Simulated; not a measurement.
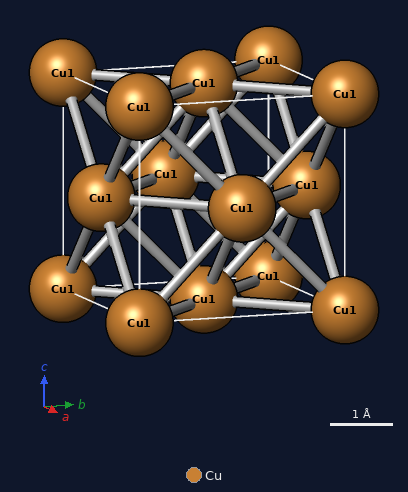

*The starting structure (ball-and-stick view of the cell 4 times as large as that of the calculation, set on its symmetry axes, seen slightly off an axis; atoms are numbered from 1 in the order of the input).*

## Run report: Cu, geometry relaxation (part 1 of 2)

- system: Cu (Fm-3m, 1 atom in the cell)
- method: DFT PBE, scalar-relativistic, plane waves, PAW, no spin polarisation

The structure derives from a Materials Project entry. Figures and captions count atoms from 1; the log counts them from 0 in places.

### What the program printed
```
Engine: dft, x86_64-unknown-linux-gnu
Pseudopotentials: kind: paw
Pseudopotential: Cu, paw, valence charge 19, recommended cutoff 420 eV (normal), Cu.paw
Functional definition: PBE
  parameter kappa = 0.804
  parameter beta = 0.06672455060314922
  exchange = pbe_x(kappa = kappa, mu = beta*pi^2/3)
  correlation = pbe_c(beta = beta)
Crystal: 1 atoms, lattice volume = 11.446 Å³
Basis set: ecut = 420 eV, 229 PW (Γ), exchange–correlation on 36×36×36 points (8 copies of the dense FFT grid, shifted against one another)
Bands: 14, of which v1, the nominal top of the filled ones, is band 10 counted from 1 (9 counted from 0)
Symmetry: 48 space group operations
Space group: Fm-3m (ITA 225), of the structure as read, at distance tolerance 2.3e-5 Å
k-points: 256 of 8000
Non-local potential: Cu, projectors of the file, l = 0: 3, l = 1: 2, l = 2: 3, l = 3: 1
PAW form: soft (Blöchl's): semilocal exchange-correlation on the pseudo side does not see the compensation charge
PAW one-centre angular grid: Cu, 590 points (default); XC on 64 Gauss nodes
Initial density: superposition of atomic densities (neutral atoms: chi_scale 0, normalization atom), corrected by the library's trained network
Initial wavefunctions: pseudopotential atomic-orbital guess
Functional: x = pbe(κ = 0.804, μ = 0.2195149727645171), c = pbe(β = 0.06672455060314922)
SCF iter   1: F=—  HF=-6625.165290 eV  |F-HF|=—  |Δ(HF+E_count)|=         —  Δρ=1.28e-3  dr2=9.37e-5  ethr=1.77e-3  ⟨swp⟩=5.3  Hψ=17900  notcnv=0
preconditioner: auto → none  [metal: Δε(μ)=0.060 eV  Ē_g=17.412 eV  σ=0.100 eV  W_gap=0.31  n_scr=0 (ndim 8)  ℏωp=36.4 eV  f_vac=0.000  D(μ)=0.26/eV (n_scr^D=0)]
SCF iter   2: F=—  HF=-6625.165400 eV  |F-HF|=—  |Δ(HF+E_count)|=   1.10e-4  Δρ=3.94e-4  dr2=4.61e-6  ethr=4.93e-7  ⟨swp⟩=2.3  Hψ=7684  notcnv=0
SCF iter   3: F=—  HF=-6625.165413 eV  |F-HF|=—  |Δ(HF+E_count)|=   1.29e-5  Δρ=1.51e-4  dr2=9.10e-7  ethr=2.43e-8  ⟨swp⟩=2.5  Hψ=4988  notcnv=0
iter 4 did not close the SCF: its close was put off for the readings that it lacked (scf_convergence_deferred on its scf_iter line)
SCF iter   4: F=-6625.165415 eV  HF=-6625.165415 eV  |F-HF|=3.65e-9  |Δ(HF+E_count)|=   1.61e-6  Δρ=1.27e-5  dr2=5.63e-9  ethr=4.79e-9  ⟨swp⟩=2.1  Hψ=4710  notcnv=0
iter 5 did not close the SCF: its close was put off for the readings that it lacked (scf_convergence_deferred on its scf_iter line)
SCF iter   5: F=-6625.165415 eV  HF=-6625.165415 eV  |F-HF|=1.93e-10  |Δ(HF+E_count)|=   5.94e-9  Δρ=1.80e-6  dr2=7.35e-11  ethr=2.96e-11  ⟨swp⟩=2.0  Hψ=5678  notcnv=0
SCF iter   6: F=-6625.165415 eV  HF=-6625.165415 eV  |F-HF|=3.64e-12  |Δ(HF+E_count)|=  2.24e-10  Δρ=1.54e-7  dr2=1.14e-12  ethr=1.00e-12  ⟨swp⟩=2.1  Hψ=10683  notcnv=0
SCF 1 converged in 6 iterations: F = -6625.165415 eV  dr2 = 1.14e-12
  greatest PAW one-centre occupation: 1.000 electrons in one spin orbital (limit 2), on the Cu atom at site 0 (counted from 0), in its partial waves of l = 0
relax step   1: F+E_penalty+E_count = -6625.16541482 eV  Δ(F+E_penalty+E_count) = +0.000e0 eV  max|allowed force component| = 0.000e0 eV/Å  Δτ_max = 0.0000 Å  P = +6.849 GPa  Ω = 11.446 Å³  (6 SCF iters, dr2 threshold 1.00e-7 eV, accepted)
Crystal: 1 atoms, lattice volume = 11.685 Å³
Basis set: ecut = 420 eV, 259 PW (Γ), exchange–correlation on 36×36×36 points (8 copies of the dense FFT grid, shifted against one another)
Initial density: handed on by an earlier stage of this run
Initial wavefunctions: those handed on with the density
iter 1 solved again at ethr=2.38e-5 eV; its pass at ethr=3.10e-3 eV (dr2=4.51e-3 eV) is discarded
SCF iter   1: F=—  HF=-6625.173833 eV  |F-HF|=—  |Δ(HF+E_count)|=         —  Δρ=7.79e-3  dr2=4.55e-3  ethr=2.38e-5  ⟨swp⟩=1.1  Hψ=23060  notcnv=0
preconditioner: auto → none  [metal: Δε(μ)=0.067 eV  Ē_g=17.219 eV  σ=0.100 eV  W_gap=0.34  n_scr=0 (ndim 8)  ℏωp=36.0 eV  f_vac=0.000  D(μ)=0.26/eV (n_scr^D=0)]
SCF iter   2: F=—  HF=-6625.172878 eV  |F-HF|=—  |Δ(HF+E_count)|=   9.55e-4  Δρ=6.19e-4  dr2=2.41e-5  ethr=2.38e-5  ⟨swp⟩=2.2  Hψ=4941  notcnv=0
SCF iter   3: F=—  HF=-6625.172838 eV  |F-HF|=—  |Δ(HF+E_count)|=   3.98e-5  Δρ=4.32e-4  dr2=1.84e-5  ethr=1.27e-7  ⟨swp⟩=2.3  Hψ=5858  notcnv=0
SCF iter   4: F=—  HF=-6625.172832 eV  |F-HF|=—  |Δ(HF+E_count)|=   5.94e-6  Δρ=4.97e-5  dr2=7.09e-8  ethr=9.71e-8  ⟨swp⟩=2.4  Hψ=5041  notcnv=0
iter 5 did not close the SCF: its close was put off for the readings that it lacked (scf_convergence_deferred on its scf_iter line)
SCF iter   5: F=-6625.172832 eV  HF=-6625.172832 eV  |F-HF|=2.46e-11  |Δ(HF+E_count)|=   2.55e-7  Δρ=2.44e-6  dr2=2.90e-10  ethr=3.73e-10  ⟨swp⟩=2.0  Hψ=6032  notcnv=0
SCF iter   6: F=-6625.172832 eV  HF=-6625.172832 eV  |F-HF|=9.09e-13  |Δ(HF+E_count)|=  1.55e-11  Δρ=2.56e-7  dr2=4.89e-12  ethr=1.52e-12  ⟨swp⟩=1.6  Hψ=10062  notcnv=0
SCF 2 converged in 6 iterations: F = -6625.172832 eV  dr2 = 4.89e-12
relax step   2: F+E_penalty+E_count = -6625.17283220 eV  Δ(F+E_penalty+E_count) = -7.417e-3 eV  max|allowed force component| = 0.000e0 eV/Å  Δτ_max = 0.0000 Å  P = +3.450 GPa  Ω = 11.685 Å³  energy of the carried Pulay correction = -2.018e-4 eV  (6 SCF iters, dr2 threshold 1.00e-7 eV, accepted)
Crystal: 1 atoms, lattice volume = 11.937 Å³
iter 1 solved again at ethr=2.63e-5 eV; its pass at ethr=3.10e-3 eV (dr2=5.00e-3 eV) is discarded
SCF iter   1: F=—  HF=-6625.176605 eV  |F-HF|=—  |Δ(HF+E_count)|=         —  Δρ=8.12e-3  dr2=5.06e-3  ethr=2.63e-5  ⟨swp⟩=1.0  Hψ=23265  notcnv=0
preconditioner: auto → none  [metal: Δε(μ)=0.065 eV  Ē_g=16.967 eV  σ=0.100 eV  W_gap=0.35  n_scr=0 (ndim 8)  ℏωp=35.6 eV  f_vac=0.000  D(μ)=0.27/eV (n_scr^D=0)]
SCF iter   2: F=—  HF=-6625.175555 eV  |F-HF|=—  |Δ(HF+E_count)|=   1.05e-3  Δρ=6.31e-4  dr2=2.77e-5  ethr=2.63e-5  ⟨swp⟩=2.2  Hψ=4927  notcnv=0
SCF iter   3: F=—  HF=-6625.175509 eV  |F-HF|=—  |Δ(HF+E_count)|=   4.61e-5  Δρ=4.49e-4  dr2=2.04e-5  ethr=1.46e-7  ⟨swp⟩=2.4  Hψ=5905  notcnv=0
SCF iter   4: F=—  HF=-6625.175503 eV  |F-HF|=—  |Δ(HF+E_count)|=   6.58e-6  Δρ=4.67e-5  dr2=6.67e-8  ethr=1.08e-7  ⟨swp⟩=2.4  Hψ=5046  notcnv=0
iter 5 did not close the SCF: its close was put off for the readings that it lacked (scf_convergence_deferred on its scf_iter line)
SCF iter   5: F=-6625.175503 eV  HF=-6625.175503 eV  |F-HF|=2.24e-10  |Δ(HF+E_count)|=   2.31e-7  Δρ=2.67e-6  dr2=2.86e-10  ethr=3.51e-10  ⟨swp⟩=2.0  Hψ=6031  notcnv=0
SCF iter   6: F=-6625.175503 eV  HF=-6625.175503 eV  |F-HF|=1.82e-12  |Δ(HF+E_count)|=  4.55e-11  Δρ=2.44e-7  dr2=4.18e-12  ethr=1.50e-12  ⟨swp⟩=1.0  Hψ=10641  notcnv=0
SCF 3 converged in 6 iterations: F = -6625.175503 eV  dr2 = 4.18e-12
relax step   3: F+E_penalty+E_count = -6625.17550296 eV  Δ(F+E_penalty+E_count) = -2.671e-3 eV  max|allowed force component| = 0.000e0 eV/Å  Δτ_max = 0.0000 Å  P = +0.271 GPa  Ω = 11.937 Å³  energy of the carried Pulay correction = -4.108e-4 eV  (6 SCF iters, dr2 threshold 1.00e-7 eV, accepted)
Crystal: 1 atoms, lattice volume = 11.961 Å³
iter 1 solved again at ethr=2.23e-7 eV; its pass at ethr=3.10e-3 eV (dr2=4.23e-5 eV) is discarded
SCF iter   1: F=—  HF=-6625.175513 eV  |F-HF|=—  |Δ(HF+E_count)|=         —  Δρ=7.40e-4  dr2=4.20e-5  ethr=2.23e-7  ⟨swp⟩=2.2  Hψ=22100  notcnv=0
preconditioner: auto → none  [metal: Δε(μ)=0.064 eV  Ē_g=16.901 eV  σ=0.100 eV  W_gap=0.33  n_scr=0 (ndim 8)  ℏωp=35.6 eV  f_vac=0.000  D(μ)=0.27/eV (n_scr^D=0)]
SCF iter   2: F=—  HF=-6625.175504 eV  |F-HF|=—  |Δ(HF+E_count)|=   9.58e-6  Δρ=5.69e-5  dr2=2.55e-7  ethr=2.21e-7  ⟨swp⟩=2.2  Hψ=4893  notcnv=0
SCF iter   3: F=—  HF=-6625.175503 eV  |F-HF|=—  |Δ(HF+E_count)|=   3.33e-7  Δρ=4.05e-5  dr2=1.66e-7  ethr=1.34e-9  ⟨swp⟩=2.5  Hψ=5709  notcnv=0
iter 4 did not close the SCF: its close was put off for the readings that it lacked (scf_convergence_deferred on its scf_iter line)
SCF iter   4: F=-6625.175503 eV  HF=-6625.175503 eV  |F-HF|=1.04e-9  |Δ(HF+E_count)|=   4.60e-8  Δρ=4.03e-6  dr2=5.12e-10  ethr=8.72e-10  ⟨swp⟩=2.3  Hψ=5055  notcnv=0
iter 5 did not close the SCF: its close was put off for the readings that it lacked (scf_convergence_deferred on its scf_iter line)
SCF iter   5: F=-6625.175503 eV  HF=-6625.175503 eV  |F-HF|=3.64e-12  |Δ(HF+E_count)|=   1.69e-9  Δρ=3.20e-7  dr2=3.99e-12  ethr=2.69e-12  ⟨swp⟩=2.0  Hψ=6031  notcnv=0
SCF iter   6: F=-6625.175503 eV  HF=-6625.175503 eV  |F-HF|=9.09e-13  |Δ(HF+E_count)|=  1.82e-12  Δρ=1.92e-8  dr2=2.54e-14  ethr=1.00e-12  ⟨swp⟩=1.0  Hψ=8192  notcnv=0
SCF 4 converged in 6 iterations: F = -6625.175503 eV  dr2 = 2.54e-14
relax step   4: F+E_penalty+E_count = -6625.17550337 eV  Δ(F+E_penalty+E_count) = -4.105e-7 eV  max|allowed force component| = 0.000e0 eV/Å  Δτ_max = 0.0000 Å  P = -0.003 GPa  Ω = 11.961 Å³  energy of the carried Pulay correction = -4.299e-4 eV  (6 SCF iters, dr2 threshold 1.00e-7 eV, accepted)
Initial wavefunctions: pseudopotential atomic-orbital guess (no wavefunctions were taken with the density)
iter 1 solved again at ethr=1.35e-8 eV; its pass at ethr=3.10e-3 eV (dr2=2.56e-6 eV) is discarded
SCF iter   1: F=—  HF=-6625.175518 eV  |F-HF|=—  |Δ(HF+E_count)|=         —  Δρ=9.86e-4  dr2=2.56e-6  ethr=1.35e-8  ⟨swp⟩=3.0  Hψ=28472  notcnv=0
preconditioner: auto → none  [metal: Δε(μ)=0.064 eV  Ē_g=16.896 eV  σ=0.100 eV  W_gap=0.33  n_scr=0 (ndim 8)  ℏωp=35.6 eV  f_vac=0.000  D(μ)=0.27/eV (n_scr^D=0)]
SCF iter   2: F=—  HF=-6625.175763 eV  |F-HF|=—  |Δ(HF+E_count)|=   2.45e-4  Δρ=4.93e-4  dr2=7.11e-7  ethr=1.34e-8  ⟨swp⟩=1.0  Hψ=3614  notcnv=0
SCF iter   3: F=—  HF=-6625.175844 eV  |F-HF|=—  |Δ(HF+E_count)|=   8.15e-5  Δρ=4.83e-5  dr2=6.08e-8  ethr=3.74e-9  ⟨swp⟩=1.0  Hψ=3592  notcnv=0
SCF iter   4: F=—  HF=-6625.175845 eV  |F-HF|=—  |Δ(HF+E_count)|=   4.35e-7  Δρ=5.04e-6  dr2=2.46e-10  ethr=3.20e-10  ⟨swp⟩=2.0  Hψ=4892  notcnv=0
iter 5 did not close the SCF: its close was put off for the readings that it lacked (scf_convergence_deferred on its scf_iter line)
SCF iter   5: F=-6625.175845 eV  HF=-6625.175845 eV  |F-HF|=1.27e-11  |Δ(HF+E_count)|=   7.27e-9  Δρ=3.27e-7  dr2=6.19e-12  ethr=1.29e-12  ⟨swp⟩=2.1  Hψ=5084  notcnv=0
SCF iter   6: F=-6625.175845 eV  HF=-6625.175845 eV  |F-HF|=1.82e-12  |Δ(HF+E_count)|=  1.46e-11  Δρ=2.56e-8  dr2=1.23e-14  ethr=1.00e-12  ⟨swp⟩=3.6  Hψ=13596  notcnv=0
SCF 5 converged in 6 iterations: F = -6625.175845 eV  dr2 = 1.23e-14
relax step   5: F+E_penalty+E_count = -6625.17584459 eV  Δ(F+E_penalty+E_count) = -3.412e-4 eV  max|allowed force component| = 0.000e0 eV/Å  Δτ_max = 0.0000 Å  P = -0.053 GPa  Ω = 11.961 Å³  stress off target by 5.26e-2 GPa  SCF on the basis re-selected at this cell (its energy is not comparable with the rows above)  (6 SCF iters)
basis re-selected at this cell: Δ(F+E_penalty+E_count) = -3.412e-4 eV, ΔP = -0.050 GPa vs the last step (what re-selecting the basis moved, of the pressure what is left beyond the Pulay correction that the steps carried, after the strain that the cell walked since its last selection, with what the two solves' SCF thresholds leave and, on support functions, any second-order correction that the steps lacked; it is no measure of the basis error at this ecutwfc). This SCF's stress stands 5.26e-2 GPa from its target on what of the cell is left free (relax.cell.stress_tol is 5.00e-2 GPa) and its largest allowed force component is 0.00e0 eV/Å (relax.f_tol is 5.00e-3 eV/Å): not within both, so this SCF does not close the relaxation
Crystal: 1 atoms, lattice volume = 11.956 Å³
iter 1 solved again at ethr=8.01e-9 eV; its pass at ethr=3.10e-3 eV (dr2=1.52e-6 eV) is discarded
```

The PBE cell relaxation behind this took 32 s of wall time on 4 threads of AMD EPYC (Zen 3), with a peak memory of 0.38 GiB. The command was `dft run input.yaml --threads 4 --pin off --max-ram 8192MiB --backend cpu --events-out ev --progress --plain --runs-dir out`. The host was shared with other jobs. The program was a development build.
